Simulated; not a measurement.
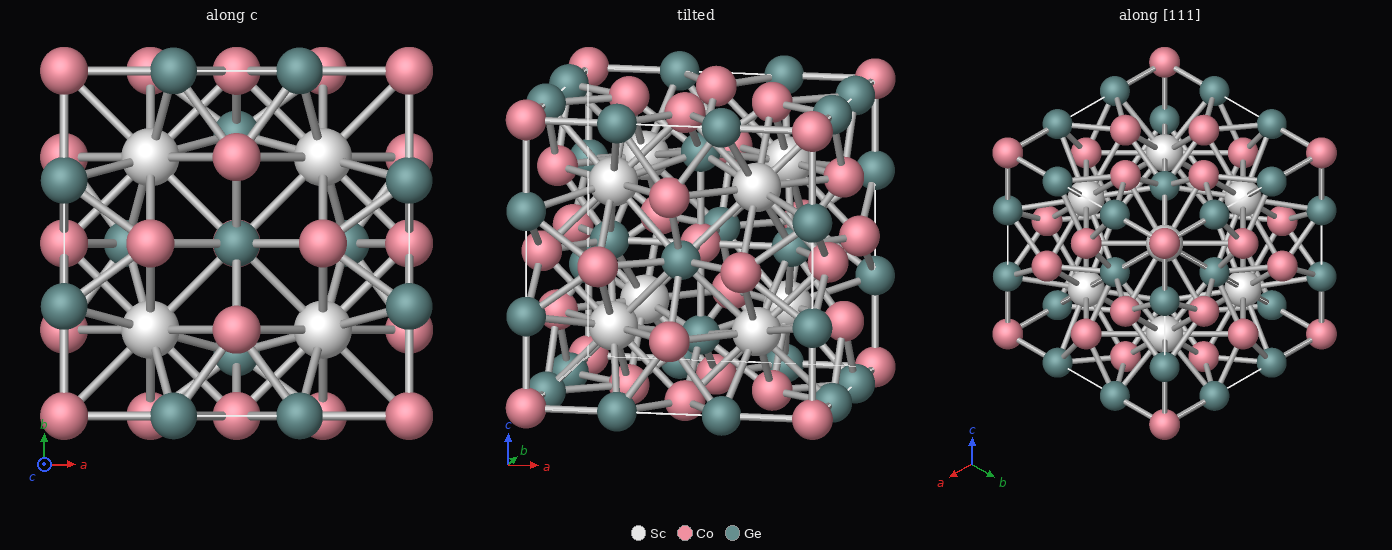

Shown here is a ball-and-stick view of the crystal, taken along the c axis, slightly off an axis and along [111]. The wireframe shows the conventional unit cell.

Connected in the drawing: Co–Ge up to 3.06 Å, Co–Sc up to 3.19 Å, Ge–Sc up to 3.56 Å (cut-off distances).

The composition is Sc$_{4}$Co$_{7}$Ge$_{6}$.

Describe the coordination of Ge.

Answer. Five Co and four Sc.

Describe the environment of the Sc atoms.

Answer. Six Co and six Ge.

Is the bonded network molecular, chain-like, layered or three-dimensional?

Answer. The bonds build a three-dimensional framework.

It goes back to a structure listed in the Materials Project. Earlier steps of the study may have refined or changed the cell and positions. It was run through an electronic-structure code as a DFT input.

The run behind this (17 atoms in its input) took 6 min on 2 threads of Arm Neoverse V1, with a peak memory of 2.1 GiB. The host was shared, so the time is rough. The program was a development build.
